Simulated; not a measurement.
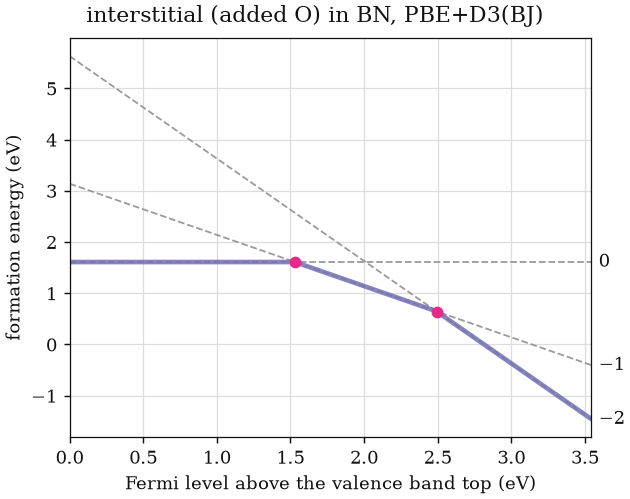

The figure shows the formation energy of each charge state against the Fermi level for interstitial (added O) in BN. The thick line follows the lowest charge state; the axis spans the host's computed gap.

Cell as given: a = 3.982 Å, b = 2.505 Å, c = 3.567 Å, α = 79.87°, β = 38.27°, γ = 61.87°; 2 atoms.

Calculation: charge states of a point defect in a periodic supercell, each relaxed, energies over the elements' standard states with the Fermi level at the host's valence band top, point-charge and potential alignment terms added, no band filling term, levels over that top; plane waves with PAW datasets; energies extrapolated to zero smearing. Level: PBE with D3(BJ), allowed.

```json
{"setting": "host atoms in supercell", "value": "24"}
{"setting": "wave cutoff", "value": "420 eV"}
{"setting": "k mesh", "value": "2×2×2"}
{"setting": "occupations", "value": "Gaussian"}
{"setting": "smearing width", "value": "0.01 eV"}
{"setting": "k shift", "value": "(0.5, 0.5, 0.5) (mesh steps)"}
{"setting": "start displacement", "value": "0.06 Å"}
{"setting": "defect kind", "value": "interstitial"}
{"setting": "added element", "value": "O"}
{"setting": "defect place", "value": "(0.5625, 0.0833, 0.875) (fraction of the host cell vector)"}
{"setting": "host gap", "value": "3.544 eV"}
{"setting": "static dielectric xx yy zz", "value": "(6.53, 2.98, 6.55)"}
```

Where do the charge transition levels lie?

The stable charge changes at 1.53 eV (0/−1) and 2.49 eV (−1/−2) above the valence band top.

Which charge is stable in p-type, intrinsic and n-type conditions?

Of the charges run, the lowest is 0 at the valence band top, −1 at mid-gap and −2 at the conduction band bottom, 3.54 eV higher.

What is the formation energy at mid-gap?

With the Fermi level at mid-gap the formation energy is 1.4 eV against the elements' standard states.

Keep in mind: a crossing between the sampled k points may be missed; charged cell in a neutralising background; coarse k mesh; potential alignment in doubt; random start near the defect, other minima possible; small supercell.

Wall time of the runs: PBE+D3(BJ) single point (24 atoms), 1.3 s on 4 threads of Arm Neoverse V2; PBE+D3(BJ) relaxation (3 runs, 25 atoms), 17 to 60 s each on 4 threads of Arm Neoverse V1. Launch command: `dft run input.yaml --threads 4 --pin off --max-ram 10240MiB --backend cpu --events-out ev --progress --plain --runs-dir out`. Each time covers all that its run computed. The machines were shared, and the program was a development build.
